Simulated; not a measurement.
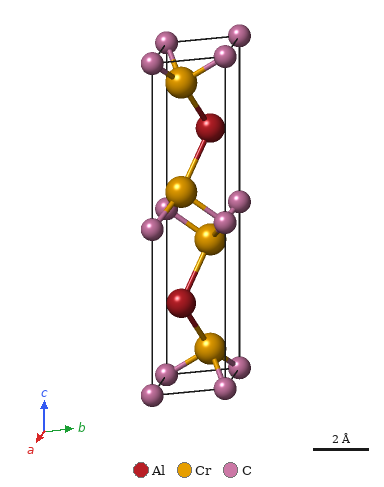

We look at a ball-and-stick model of the crystal slightly off an axis. The lines enclose the conventional unit cell; boundary atoms appear with their images.

Sticks mark Al–Cr up to 3.02 Å, C–Cr up to 2.45 Å (cut-off distances).

> Formula?

AlCr$_{2}$C. The cell holds 2 Al, 4 Cr, 2 C, counting shared atoms by their share.

> State the lattice type.

Primitive hexagonal.

> Space group?

P6_3/mmc (No. 194), with Al on 2d, Cr on 4f and C on 2a.

> Describe the bonded network.

The bonds build a three-dimensional framework.

The structure was taken from a structure listed in the Materials Project. It was relaxed at fixed volume with DFT PBE, scalar-relativistic, plane waves, PAW.

At this level of theory the cell isn't at rest (compressed, at 6 GPa), so its distances can differ from those at equilibrium, the more so the softer the solid.

Timing: a run of the PBE fixed-volume relaxation behind this (8 atoms in its input) took 26 s of wall time on 2 threads of Arm Neoverse V2, with a peak memory of 0.49 GiB. The host was shared, and the program was a development build.
